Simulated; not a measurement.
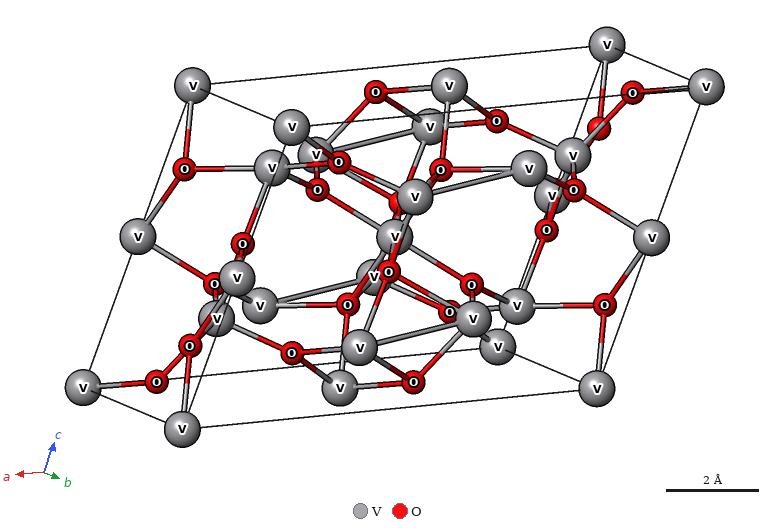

Ball-and-stick representation of a periodic structure, projected from a general direction. One conventional unit cell is framed, with atoms on its boundary repeated. Cell: a = 10.032 Å, b = 4.972 Å, c = 7.002 Å, α = 90.00°, β = 112.21°, γ = 90.00°.

The formula is V$_{3}$O$_{5}$. Space group C2/c (No. 15), lattice base-centred monoclinic. Content of the cell: 12 V, 20 O (Z = 4). Numbers of contacts at bonding distance: V 6 to 7 (mean 6.7) and O 3 to 4 (mean 3.6). Some metal-metal contacts may not be counted.

The structure was taken from a structure listed in the Materials Project. The structure drawn was relaxed with DFT r2SCAN, scalar-relativistic, plane waves, PAW.

Run time: the r2SCAN cell relaxation behind this (16 atoms in its input) took 15 min of wall time on 4 threads of Intel Xeon Platinum 8375C (Ice Lake), with a peak memory of 3.3 GiB. The host was shared, and the program was a development build.
